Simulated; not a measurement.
Given this structure:

```
Ge
1.0
     4.00048    0.00000    0.00000
     0.00000    4.00048    0.00000
     0.00000    0.00000    5.20494
Ge
4
Direct
  0.50000 0.50000 0.50000
  0.00000 0.50000 0.25000
  0.00000 0.00000 0.00000
  0.50000 0.00000 0.75000
```

What does this file describe?

Answer. The element is germanium. Space group: I4_1/amd (No. 141). Lattice: body-centred tetragonal. The cell holds four atoms. Ge is linked to four Ge in a tetrahedral arrangement at 2.39 Å. The bonds build a three-dimensional framework.

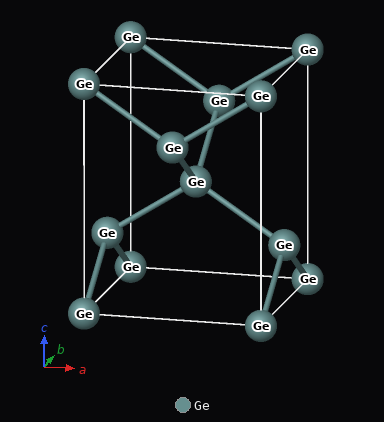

Structure drawing (ball-and-stick), viewed slightly off an axis. Thin lines show the conventional unit cell, with boundary atoms drawn in all their periodic places. Colours: germanium teal.

Starting structure: a measured structure from the Crystallography Open Database. The cell was then strained or its atoms displaced on purpose. The program was used for an electronic-structure calculation on it.

At this level of theory the cell isn't at rest (compressed, at 5 GPa), so its distances can differ from those at equilibrium, the more so the softer the solid.

Run time: the LDA single point behind this (2 atoms in its input) needed 13 s of wall time on one thread (processor not recorded). The program was a development build.
